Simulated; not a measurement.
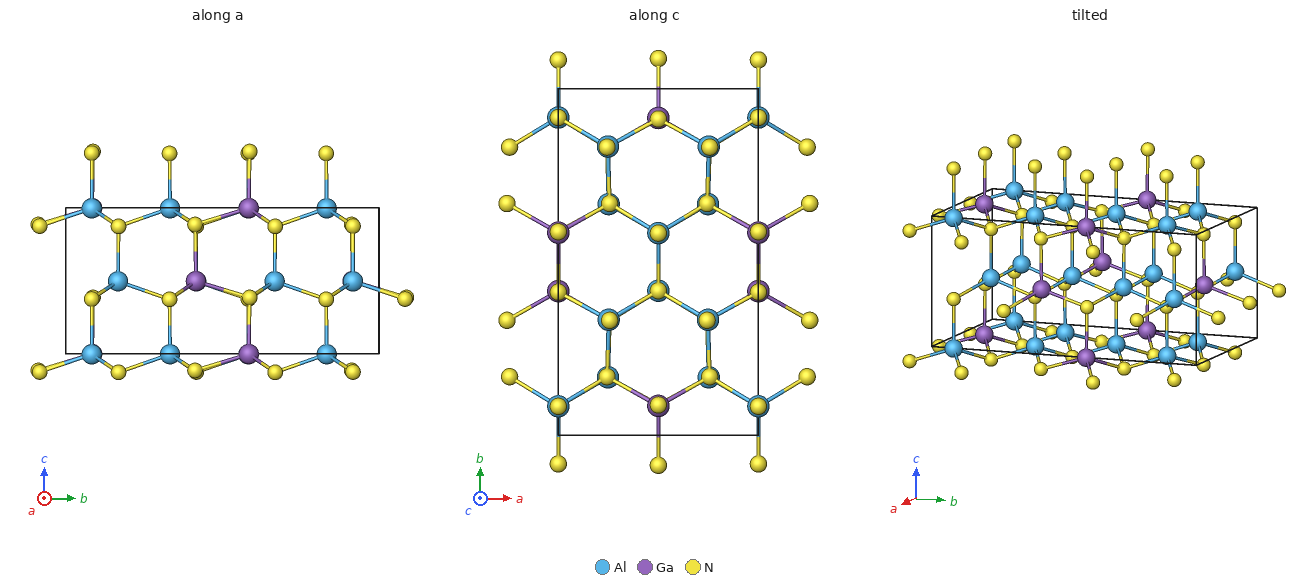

The image is a ball-and-stick drawing of a crystal, viewed along the a axis, along the c axis and slightly off an axis. The box is the conventional unit cell; atoms on or close to its faces, edges and corners are drawn wherever they repeat. A few atoms beyond the faces are included.

The composition is Al$_{3}$GaN$_{4}$.

**What does the coordination shell of Al look like?**

Four N in a tetrahedral arrangement.

**Describe the environment of the Ga atoms.**

Four N in a tetrahedral arrangement.

**Describe the connectivity.**

The bonds build a three-dimensional framework.

The cell started as a structure listed in the Materials Project, with elements exchanged, so it need not be a known form of the compound. Relaxation method: DFT PBE, scalar-relativistic, plane waves, PAW.

The PBE cell relaxation behind this (16 atoms in its input) took 2.7 min on 2 threads of Arm Neoverse V1, with a peak memory of 0.65 GiB. The host was shared with other jobs. The program was a development build.
